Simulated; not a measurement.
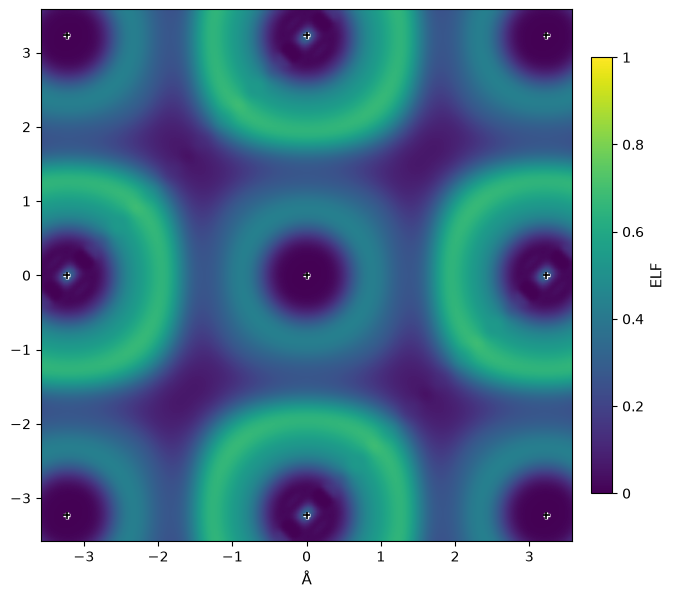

The electron localisation function on a plane through atoms (crosses mark nuclei in the plane).

All numbers below come from an electronic-structure code, Kohn-Sham DFT of a periodic cell, PBE, built-in PAW.

Candidates:
A. GdB2, a = 3.30 Å, b = 3.30 Å, c = 3.95 Å, α = 90.00°, β = 90.00°, γ = 120.00°. Space group P6/mmm; a cell that goes back to a database of computed crystals (as listed there, or changed since), not necessarily the ambient phase; spin-polarised.
B. TePb, a = 6.46 Å, b = 6.46 Å, c = 6.46 Å, α = 90.00°, β = 90.00°, γ = 90.00°. Space group Fm-3m; computed pressure about 2 GPa in this cell.
C. Cu, a = 3.62 Å, b = 3.62 Å, c = 3.62 Å, α = 90.00°, β = 90.00°, γ = 90.00°. Space group Fm-3m.

Question: Which system is this?

Answer: Candidate B: TePb on the (001) plane of the conventional cell, which holds Pb and Te. Te–Pb (3.23 Å): the ELF peaks at about 0.65 in the valence shell of Te, 1.3 Å from its nucleus, and drops to about 0.25 between the two atoms.

Cost: 3 timed runs behind this (PBE single point) took 0.44 to 2.8 s of wall time each, on 2 threads of Arm Neoverse N1 or Intel Xeon 6975P-C (Granite Rapids). The hosts were shared with other jobs. The program was a development build.
